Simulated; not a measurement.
**Cu: geometry relaxation (part 1 of 3)**

- system: Cu (slab, 16 atoms in the cell)
- method: DFT PBE, scalar-relativistic, plane waves, PAW, no spin polarisation

The structure derives from an entry of the Crystallography Open Database. The input holds or restrains some coordinates.

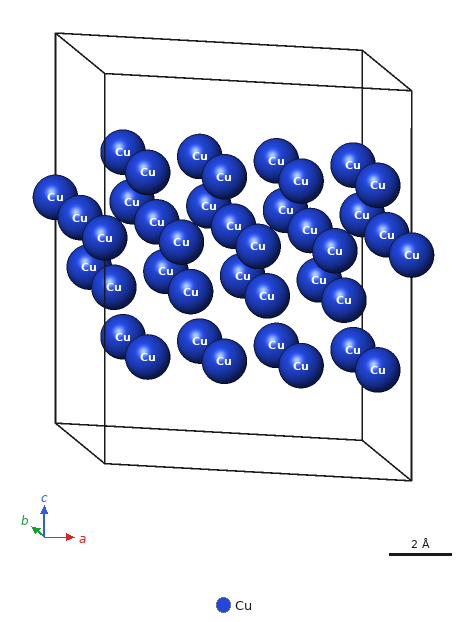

The input geometry (spheres-only view of the 2 × 1 repeat of the cell, with the vacuum cut short, seen slightly off an axis). An atom can appear more than once, as a periodic image.

## Key numbers

| quantity | value |
| --- | --- |
| outcome | converged under the restraints of the input |
| electrons treated | 304 |
| free energy | −105999.0430 eV |
| work function, top face | 4.80 eV |
| work function, bottom face | 4.81 eV |
| Fermi energy | 2.887 eV |
| gap on the k-point mesh | none (metallic) |
| final volume | 531.40 Å³ |
| work function (upper face) | 4.80 eV |
| largest force (length of the vector) at the end, held atoms and coordinates included | 0.104 eV/Å |
| hardware | 4 threads of Arm Neoverse V2, 24 GiB of memory available, shared host |
| wall time | 63 s (CPU time 4.2 min) |
| peak memory | 2.2 GiB |

The program warns: the exchange-correlation potential is rough where the density is thin.

## Input
```yaml
crystal:
  lattice:
    - [5.1332392119, 0.0, 0.0]
    - [-2.5666196059, 4.4455155612, 0.0]
    - [0.0, 0.0, 23.2869083984]
  atoms:
    - { symbol: Cu, position: [0.3333333333, 0.1666666667, 0.3650119567] }
    - { symbol: Cu, position: [0.3333333333, 0.6666666667, 0.3650119567] }
    - { symbol: Cu, position: [0.8333333333, 0.1666666667, 0.3650119567] }
    - { symbol: Cu, position: [0.8333333333, 0.6666666667, 0.3650119567] }
    - { symbol: Cu, position: [0.6666666667, 0.3333333333, 0.4550039856] }
    - { symbol: Cu, position: [0.6666666667, 0.8333333333, 0.4550039856] }
    - { symbol: Cu, position: [0.1666666667, 0.3333333333, 0.4550039856] }
    - { symbol: Cu, position: [0.1666666667, 0.8333333333, 0.4550039856] }
    - { symbol: Cu, position: [0.0, 0.5, 0.5449960144] }
    - { symbol: Cu, position: [0.0, 0.0, 0.5449960144] }
    - { symbol: Cu, position: [0.5, 0.5, 0.5449960144] }
    - { symbol: Cu, position: [0.5, 0.0, 0.5449960144] }
    - { symbol: Cu, position: [0.3333333333, 0.6666666667, 0.6349880433] }
    - { symbol: Cu, position: [0.3333333333, 0.1666666667, 0.6349880433] }
    - { symbol: Cu, position: [0.8333333333, 0.6666666667, 0.6349880433] }
    - { symbol: Cu, position: [0.8333333333, 0.1666666667, 0.6349880433] }
basis:
  ecutwfc: 420
kpoints:
  mp_grid: { grid: [6, 6, 1] }
hamiltonian:
  xc: pbe
scf:
  occupations: { method: gaussian, width: 0.1 }
output:
  forces: true
  eigenvalues: true
  write_density: true
  write_potential: true
  elf: true
  volumetric_format: npy
relax:
  adjacent_minimum: "off"
  f_tol: 0.03
  max_steps: 70
  constraints: [{ sites: [0, 1, 2, 3, 4, 5, 6, 7] }]
efield:
  axis: 3
  dipole_correction: true
```

Run as:
```bash
dft run input.yaml --threads 4 --pin off --max-ram 10240MiB --backend cpu --events-out ev --progress --plain --runs-dir out
```

## The program's output
```
Engine: dft, aarch64-unknown-linux-gnu
Pseudopotentials: kind: paw
Pseudopotential: Cu, paw, valence charge 19, recommended cutoff 420 eV (normal), Cu.paw
Functional definition: PBE
  parameter kappa = 0.804
  parameter beta = 0.06672455060314922
  exchange = pbe_x(kappa = kappa, mu = beta*pi^2/3)
  correlation = pbe_c(beta = beta)
Crystal: 16 atoms, lattice volume = 531.405 Å³
Basis set: ecut = 420 eV, 10463 PW (Γ), exchange–correlation on 72×72×320 points (8 copies of the dense FFT grid, shifted against one another)
Bands: 183, of which v1, the nominal top of the filled ones, is band 152 counted from 1 (151 counted from 0)
Symmetry: 24 space group operations
k-points: 7 of 36 (time reversal used)
Non-local potential: Cu, projectors of the file, l = 0: 3, l = 1: 2, l = 2: 3, l = 3: 1
PAW form: soft (Blöchl's): semilocal exchange-correlation on the pseudo side does not see the compensation charge
PAW one-centre angular grid: Cu, 590 points (default); XC on 64 Gauss nodes
Initial density: superposition of atomic densities (neutral atoms: chi_scale 0, normalization atom), corrected by the library's trained network
Initial wavefunctions: pseudopotential atomic-orbital guess
Functional: x = pbe(κ = 0.804, μ = 0.2195149727645171), c = pbe(β = 0.06672455060314922)
SCF iter   1: F=—  HF=-105999.010918 eV  |F-HF|=—  |Δ(HF+E_count)|=         —  Δρ=1.64e-3  dr2=2.30e-2  ethr=1.77e-3  p=-0.000 e·Å  D=-7.08e-14 V/Å  ΔV_dip=0.00 eV  dr2_dipole=2.12e-9  V_vac-E_F(+/−)=4.81/4.81 eV  ⟨swp⟩=6.0  Hψ=5000  notcnv=0  defer=90
efield: sawtooth ramp at fractional position 0.9500 (placed from the atoms, in the widest stretch of the axis that holds none; the zero of the levels goes with the place), width 0.1000; the density the first Hamiltonian is built on has a dipole p = -0.000 e·Å; the dipole correction subtracts the counter field D = -7.08e-14 V/Å, which shifts the + side's vacuum level by +0.00 eV against the − side's; the planar-averaged density in the ramp window peaks in size at 5.5e-5 e/Å³
preconditioner: auto → LDOS  [insulator: Δε(μ)=0.376 eV  Ē_g=8.214 eV  σ=0.100 eV  W_gap=0.50  n_scr=126 (ndim 8)  ℏωp=21.4 eV  f_vac=0.599  D(μ)=7.71/eV (n_scr^D=42)  ε∞_Penn≈7.8  β→1.0]
SCF iter   2: F=—  HF=-105999.032442 eV  |F-HF|=—  |Δ(HF+E_count)|=   2.15e-2  Δρ=1.32e-3  dr2=1.57e-2  ethr=7.58e-6  p=0.000 e·Å  D=5.14e-6 V/Å  ΔV_dip=-0.00 eV  dr2_dipole=1.19e-10  V_vac-E_F(+/−)=4.82/4.82 eV  ⟨swp⟩=3.0  Hψ=3136  notcnv=0  defer=129
SCF iter   3: F=—  HF=-105999.030112 eV  |F-HF|=—  |Δ(HF+E_count)|=   2.33e-3  Δρ=8.80e-4  dr2=2.79e-3  ethr=5.16e-6  p=0.000 e·Å  D=4.15e-6 V/Å  ΔV_dip=-0.00 eV  dr2_dipole=1.66e-9  V_vac-E_F(+/−)=4.80/4.80 eV  ⟨swp⟩=2.0  Hψ=1744  notcnv=0  defer=129
SCF iter   4: F=—  HF=-105999.029649 eV  |F-HF|=—  |Δ(HF+E_count)|=   4.64e-4  Δρ=4.26e-4  dr2=8.16e-4  ethr=9.18e-7  p=0.000 e·Å  D=3.09e-7 V/Å  ΔV_dip=-0.00 eV  dr2_dipole=3.77e-11  V_vac-E_F(+/−)=4.80/4.80 eV  ⟨swp⟩=2.1  Hψ=1728  notcnv=0  defer=129
SCF iter   5: F=—  HF=-105999.029552 eV  |F-HF|=—  |Δ(HF+E_count)|=   9.61e-5  Δρ=1.16e-4  dr2=6.41e-5  ethr=2.68e-7  p=0.000 e·Å  D=4.90e-7 V/Å  ΔV_dip=-0.00 eV  dr2_dipole=1.44e-10  V_vac-E_F(+/−)=4.81/4.81 eV  ⟨swp⟩=2.0  Hψ=1727  notcnv=0  defer=129
SCF iter   6: F=—  HF=-105999.029582 eV  |F-HF|=—  |Δ(HF+E_count)|=   2.98e-5  Δρ=1.11e-4  dr2=4.93e-5  ethr=7.40e-9  p=0.000 e·Å  D=4.07e-7 V/Å  ΔV_dip=-0.00 eV  dr2_dipole=8.27e-11  V_vac-E_F(+/−)=4.81/4.81 eV  ⟨swp⟩=24.0  Hψ=15940  notcnv=0
SCF iter   7: F=-105999.029579 eV  HF=-105999.029578 eV  |F-HF|=8.73e-7  |Δ(HF+E_count)|=   3.82e-6  Δρ=1.93e-5  dr2=3.22e-6  ethr=7.40e-9  p=0.000 e·Å  D=1.94e-7 V/Å  ΔV_dip=-0.00 eV  dr2_dipole=4.00e-11  V_vac-E_F(+/−)=4.81/4.81 eV  ⟨swp⟩=14.6  Hψ=11428  notcnv=0
SCF 1 converged in 7 iterations: F = -105999.029579 eV  dr2 = 3.22e-6
  greatest PAW one-centre occupation: 1.000 electrons in one spin orbital (limit 2), on the Cu atom at site 3 (counted from 0), in its partial waves of l = 0
relax step   1: F+E_penalty+E_count = -105999.02957930 eV  Δ(F+E_penalty+E_count) = +0.000e0 eV  max|allowed force component| = 1.050e-1 eV/Å  Δτ_max = 0.0000 Å  (7 SCF iters, dr2 threshold 2.25e-5 eV, accepted)
Initial density: handed on by an earlier stage of this run
Initial wavefunctions: those handed on with the density
iter 1 solved again at ethr=3.93e-6 eV; its pass at ethr=3.10e-3 eV (dr2=1.20e-2 eV) is discarded
SCF iter   1: F=—  HF=-105999.042708 eV  |F-HF|=—  |Δ(HF+E_count)|=         —  Δρ=1.92e-3  dr2=1.10e-2  ethr=3.93e-6  p=0.000 e·Å  D=4.45e-6 V/Å  ΔV_dip=-0.00 eV  dr2_dipole=2.30e-4  V_vac-E_F(+/−)=4.82/4.82 eV  ⟨swp⟩=2.7  Hψ=3801  notcnv=0  defer=155
efield: sawtooth ramp at fractional position 0.9500 (handed on by an earlier solve), width 0.1000; the density the first Hamiltonian is built on has a dipole p = 0.000 e·Å; the dipole correction subtracts the counter field D = 4.45e-6 V/Å, which shifts the + side's vacuum level by -0.00 eV against the − side's; the planar-averaged density in the ramp window peaks in size at 3.7e-5 e/Å³
preconditioner: auto → LDOS  [metal: Δε(μ)=0.067 eV  Ē_g=8.258 eV  σ=0.100 eV  W_gap=0.35  n_scr=126 (ndim 8)  ℏωp=21.4 eV  f_vac=0.600  D(μ)=7.25/eV (n_scr^D=40)  β→1.0]
SCF iter   2: F=—  HF=-105999.040312 eV  |F-HF|=—  |Δ(HF+E_count)|=   2.40e-3  Δρ=1.44e-3  dr2=1.14e-2  ethr=3.62e-6  p=-0.003 e·Å  D=-9.76e-4 V/Å  ΔV_dip=0.02 eV  dr2_dipole=1.48e-3  V_vac-E_F(+/−)=4.84/4.81 eV  ⟨swp⟩=2.0  Hψ=2080  notcnv=0  defer=155
SCF iter   3: F=—  HF=-105999.039601 eV  |F-HF|=—  |Δ(HF+E_count)|=   7.11e-4  Δρ=1.34e-3  dr2=5.30e-3  ethr=3.62e-6  p=0.002 e·Å  D=5.32e-4 V/Å  ΔV_dip=-0.01 eV  dr2_dipole=6.85e-6  V_vac-E_F(+/−)=4.80/4.81 eV  ⟨swp⟩=2.0  Hψ=2108  notcnv=0  defer=155
SCF iter   4: F=—  HF=-105999.038477 eV  |F-HF|=—  |Δ(HF+E_count)|=   1.12e-3  Δρ=2.68e-4  dr2=2.59e-4  ethr=1.74e-6  p=0.001 e·Å  D=3.93e-4 V/Å  ΔV_dip=-0.01 eV  dr2_dipole=1.04e-5  V_vac-E_F(+/−)=4.81/4.81 eV  ⟨swp⟩=2.0  Hψ=1682  notcnv=0  defer=155
SCF iter   5: F=—  HF=-105999.038483 eV  |F-HF|=—  |Δ(HF+E_count)|=   5.70e-6  Δρ=1.43e-4  dr2=6.11e-5  ethr=8.52e-8  p=0.001 e·Å  D=2.34e-4 V/Å  ΔV_dip=-0.01 eV  dr2_dipole=8.45e-7  V_vac-E_F(+/−)=4.81/4.81 eV  ⟨swp⟩=2.4  Hψ=1768  notcnv=0  defer=155
SCF iter   6: F=—  HF=-105999.038326 eV  |F-HF|=—  |Δ(HF+E_count)|=   1.58e-4  Δρ=2.46e-5  dr2=3.58e-6  ethr=2.01e-8  p=0.001 e·Å  D=2.24e-4 V/Å  ΔV_dip=-0.01 eV  dr2_dipole=4.99e-8  V_vac-E_F(+/−)=4.81/4.82 eV  ⟨swp⟩=2.0  Hψ=1714  notcnv=0  defer=155
SCF iter   7: F=—  HF=-105999.038332 eV  |F-HF|=—  |Δ(HF+E_count)|=   6.52e-6  Δρ=1.11e-5  dr2=7.60e-7  ethr=1.18e-9  p=0.001 e·Å  D=2.20e-4 V/Å  ΔV_dip=-0.01 eV  dr2_dipole=4.87e-9  V_vac-E_F(+/−)=4.81/4.82 eV  ⟨swp⟩=2.1  Hψ=1729  notcnv=0  defer=155
SCF iter   8: F=—  HF=-105999.038334 eV  |F-HF|=—  |Δ(HF+E_count)|=   2.32e-6  Δρ=6.87e-6  dr2=2.02e-7  ethr=2.50e-10  p=0.001 e·Å  D=2.19e-4 V/Å  ΔV_dip=-0.01 eV  dr2_dipole=5.25e-9  V_vac-E_F(+/−)=4.81/4.82 eV  ⟨swp⟩=2.1  Hψ=1793  notcnv=0  defer=155
SCF iter   9: F=-105999.038335 eV  HF=-105999.038334 eV  |F-HF|=1.77e-7  |Δ(HF+E_count)|=   1.28e-7  Δρ=2.32e-6  dr2=2.06e-8  ethr=3.29e-11  p=0.001 e·Å  D=2.18e-4 V/Å  ΔV_dip=-0.01 eV  dr2_dipole=1.40e-10  V_vac-E_F(+/−)=4.81/4.82 eV  ⟨swp⟩=18.1  Hψ=10902  notcnv=0
SCF 2 converged in 9 iterations: F = -105999.038335 eV  dr2 = 2.06e-8
relax step   2: F+E_penalty+E_count = -105999.03833467 eV  Δ(F+E_penalty+E_count) = -8.755e-3 eV  max|allowed force component| = 6.486e-2 eV/Å  Δτ_max = 0.0242 Å  (9 SCF iters, accepted)
SCF iter   1: F=—  HF=-105999.052621 eV  |F-HF|=—  |Δ(HF+E_count)|=         —  Δρ=2.86e-3  dr2=2.79e-2  ethr=7.70e-5  p=0.001 e·Å  D=2.22e-4 V/Å  ΔV_dip=-0.01 eV  dr2_dipole=2.14e-3  V_vac-E_F(+/−)=4.81/4.82 eV  ⟨swp⟩=3.9  Hψ=2628  notcnv=0  defer=155
efield: sawtooth ramp at fractional position 0.9500 (handed on by an earlier solve), width 0.1000; the density the first Hamiltonian is built on has a dipole p = 0.001 e·Å; the dipole correction subtracts the counter field D = 2.22e-4 V/Å, which shifts the + side's vacuum level by -0.01 eV against the − side's; the planar-averaged density in the ramp window peaks in size at 3.2e-5 e/Å³
preconditioner: auto → LDOS  [metal: Δε(μ)=0.093 eV  Ē_g=8.274 eV  σ=0.100 eV  W_gap=0.48  n_scr=126 (ndim 8)  ℏωp=21.4 eV  f_vac=0.601  D(μ)=6.59/eV (n_scr^D=28)  β→1.0]
SCF iter   2: F=—  HF=-105999.046715 eV  |F-HF|=—  |Δ(HF+E_count)|=   5.91e-3  Δρ=2.05e-3  dr2=2.02e-2  ethr=9.17e-6  p=-0.002 e·Å  D=-5.87e-4 V/Å  ΔV_dip=0.01 eV  dr2_dipole=6.76e-4  V_vac-E_F(+/−)=4.83/4.82 eV  ⟨swp⟩=2.0  Hψ=2268  notcnv=0  defer=155
SCF iter   3: F=—  HF=-105999.046370 eV  |F-HF|=—  |Δ(HF+E_count)|=   3.44e-4  Δρ=2.21e-3  dr2=1.47e-2  ethr=6.64e-6  p=0.004 e·Å  D=1.45e-3 V/Å  ΔV_dip=-0.03 eV  dr2_dipole=5.98e-5  V_vac-E_F(+/−)=4.78/4.81 eV  ⟨swp⟩=2.0  Hψ=2108  notcnv=0  defer=155
SCF iter   4: F=—  HF=-105999.043476 eV  |F-HF|=—  |Δ(HF+E_count)|=   2.89e-3  Δρ=6.00e-4  dr2=1.37e-3  ethr=4.82e-6  p=0.003 e·Å  D=1.06e-3 V/Å  ΔV_dip=-0.02 eV  dr2_dipole=7.36e-5  V_vac-E_F(+/−)=4.79/4.81 eV  ⟨swp⟩=2.0  Hψ=1681  notcnv=0  defer=155
SCF iter   5: F=—  HF=-105999.043254 eV  |F-HF|=—  |Δ(HF+E_count)|=   2.22e-4  Δρ=2.70e-4  dr2=2.34e-4  ethr=4.52e-7  p=0.002 e·Å  D=7.04e-4 V/Å  ΔV_dip=-0.02 eV  dr2_dipole=1.05e-5  V_vac-E_F(+/−)=4.80/4.81 eV  ⟨swp⟩=2.0  Hψ=1744  notcnv=0  defer=155
SCF iter   6: F=—  HF=-105999.043113 eV  |F-HF|=—  |Δ(HF+E_count)|=   1.41e-4  Δρ=4.90e-5  dr2=1.42e-5  ethr=7.71e-8  p=0.002 e·Å  D=6.29e-4 V/Å  ΔV_dip=-0.01 eV  dr2_dipole=1.98e-6  V_vac-E_F(+/−)=4.80/4.81 eV  ⟨swp⟩=2.0  Hψ=1850  notcnv=0  defer=155
SCF iter   7: F=—  HF=-105999.043014 eV  |F-HF|=—  |Δ(HF+E_count)|=   9.88e-5  Δρ=2.22e-5  dr2=2.02e-6  ethr=4.68e-9  p=0.002 e·Å  D=5.80e-4 V/Å  ΔV_dip=-0.01 eV  dr2_dipole=5.60e-8  V_vac-E_F(+/−)=4.80/4.81 eV  ⟨swp⟩=2.3  Hψ=1791  notcnv=0  defer=155
SCF iter   8: F=—  HF=-105999.043015 eV  |F-HF|=—  |Δ(HF+E_count)|=   1.43e-6  Δρ=1.38e-5  dr2=6.37e-7  ethr=6.65e-10  p=0.002 e·Å  D=5.68e-4 V/Å  ΔV_dip=-0.01 eV  dr2_dipole=1.16e-8  V_vac-E_F(+/−)=4.80/4.81 eV  ⟨swp⟩=2.6  Hψ=1734  notcnv=0  defer=155
SCF iter   9: F=-105999.043016 eV  HF=-105999.043015 eV  |F-HF|=3.93e-7  |Δ(HF+E_count)|=   1.11e-7  Δρ=4.37e-6  dr2=7.86e-8  ethr=3.29e-11  p=0.002 e·Å  D=5.65e-4 V/Å  ΔV_dip=-0.01 eV  dr2_dipole=2.57e-9  V_vac-E_F(+/−)=4.80/4.81 eV  ⟨swp⟩=16.6  Hψ=11389  notcnv=0
SCF 3 converged in 9 iterations: F = -105999.043016 eV  dr2 = 7.86e-8
relax step   3: F+E_penalty+E_count = -105999.04301576 eV  Δ(F+E_penalty+E_count) = -4.681e-3 eV  max|allowed force component| = 2.872e-3 eV/Å  Δτ_max = 0.0358 Å  (9 SCF iters, accepted)
```
